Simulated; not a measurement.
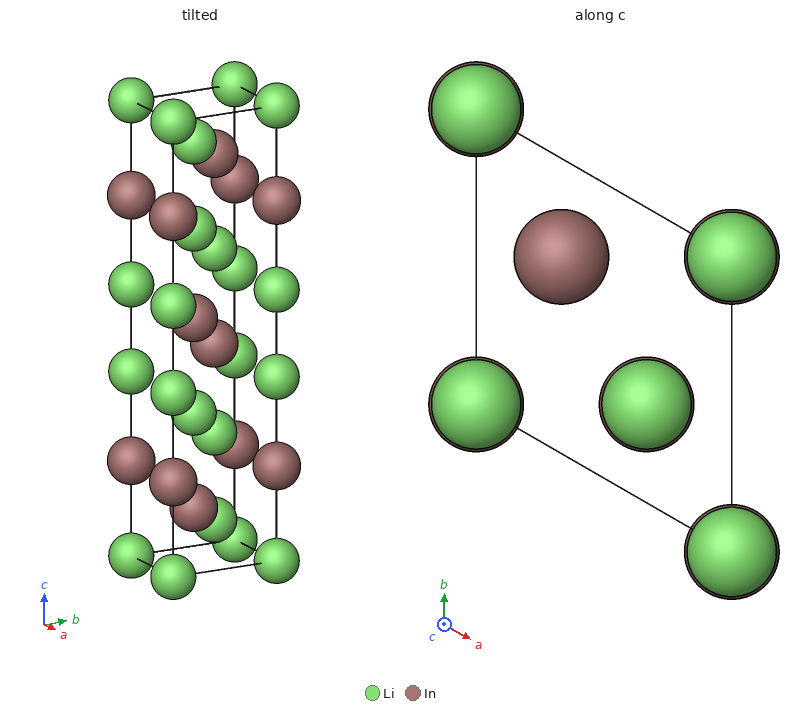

Shown here is a spheres-only view of the crystal, taken slightly off an axis and along the c axis. The parallelepiped is the conventional unit cell. Cell: a = 4.77 Å, b = 4.77 Å, c = 14.66 Å, α = 90.00°, β = 90.00°, γ = 120.00°.

It goes back to a structure as deposited in the Crystallography Open Database. Earlier steps of the study may have refined or changed the cell and positions. It went into a calculation with the program.

Question: Explain the picture.

Answer: The material is Li$_{3}$In$_{2}$. It is rhombohedral (trigonal R), space group R-3m (No. 166). The cell has 15 atoms, namely 9 Li, 6 In. Each In atom has five Li and three In in a distorted cubic arrangement (about 2.9 to 3.1 Å to Li, 3.0 Å to In) around it. Li takes two kinds of site: 3a with six Li and two In in a cubic arrangement (about 2.9 Å to Li, 3.1 Å to In); 6c with four Li and four In in a cubic arrangement (about 2.8 to 2.9 Å to Li, 2.9 Å to In).

The calculation used an electronic-structure code, DFT r2SCAN, scalar-relativistic, plane waves, PAW, with plane-wave cutoff 500 eV, k-points about 0.18 Å⁻¹ apart, Gaussian smearing of 0.1 eV, no spin polarisation.

Question: What does the calculation say: metal or gapped?

Answer: No gap: in this calculation bands cross the Fermi level.

Question: How charged are the atoms, by the Bader scheme?

Answer: Li +0.85 e; In -1.28 e.

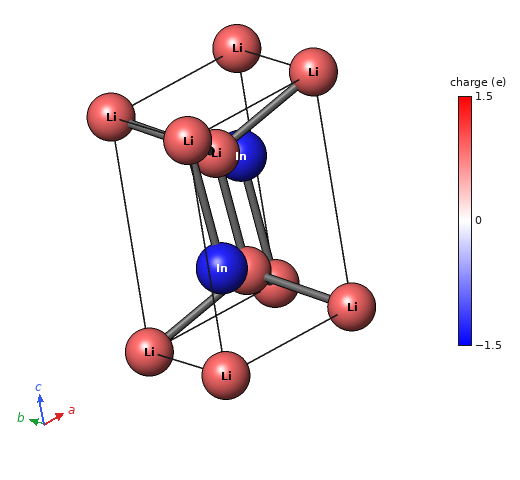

The atoms coloured by those charges. The run's cell of 5 atoms is drawn in a reduced setting, so axes and origin can differ from the first picture.

Question: Is this the optimised geometry for these settings?

Answer: No. The largest force is 0.15 eV/Å, on In. The pressure is -0.7 GPa, so the cell would contract.

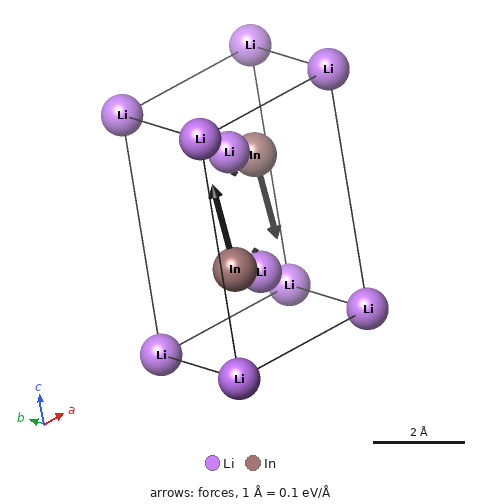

The forces as arrows. The run's cell of 5 atoms is drawn in a reduced setting, so axes and origin can differ from the first picture.

The r2SCAN single point behind this (5 atoms in its input) took 3.5 min of wall time on one thread of Intel Xeon Platinum 8175M (Skylake/Cascade Lake). Command: `dft run input.yaml --threads 1 --pin off --max-ram 2560MiB --backend cpu --events-out ev --progress --plain --runs-dir out`. The host was shared with other jobs. The program was a development build.
